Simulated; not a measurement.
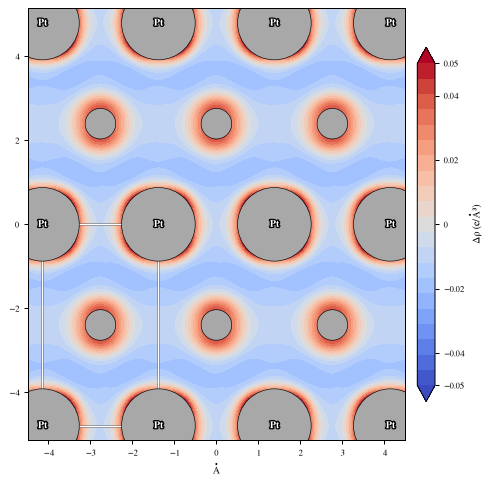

Pt. Difference of the valence pseudo-densities of two functionals at the same geometry, on the (100) plane of the calculation cell: HF less HSESOL.

Space group P6₃/mmc; a cell that goes back to a database of computed crystals (as listed there, or changed since), not necessarily the ambient phase.

Both computed with an electronic-structure code (plane waves, PAW), on the same k-point mesh. Grey discs cover the atomic cores.

```cif
data_structure
_symmetry_space_group_name_H-M 'P 1'
_symmetry_Int_Tables_number 1
_cell_length_a 2.7607
_cell_length_b 2.7607
_cell_length_c 4.7921
_cell_angle_alpha 90.000
_cell_angle_beta 90.000
_cell_angle_gamma 120.000
_cell_volume 31.63
loop_
_atom_site_label
_atom_site_type_symbol
_atom_site_fract_x
_atom_site_fract_y
_atom_site_fract_z
_atom_site_occupancy
Pt1 Pt 0.33333 0.66667 0.25000 1
Pt2 Pt 0.66667 0.33333 0.75000 1
```

Question: What does the difference map show?

Answer: Against HSESOL, HF gives more density around Pt (+0.009 e/Å³ on average at 1.0 Å from the nucleus), less density in the space between the atoms (−0.015 e/Å³ on average) and a change of −0.008 e/Å³ at the midpoint of Pt–Pt.

Wall times with 2 atoms in the input: HF single point, 24 s; HSEsol band structure, 24 s. They ran on one NVIDIA H100 GPU, with 2 threads of AMD EPYC 7R13 (Zen 3). This isn't a like-for-like benchmark. The hosts were shared, so the times are rough. The program was a development build.
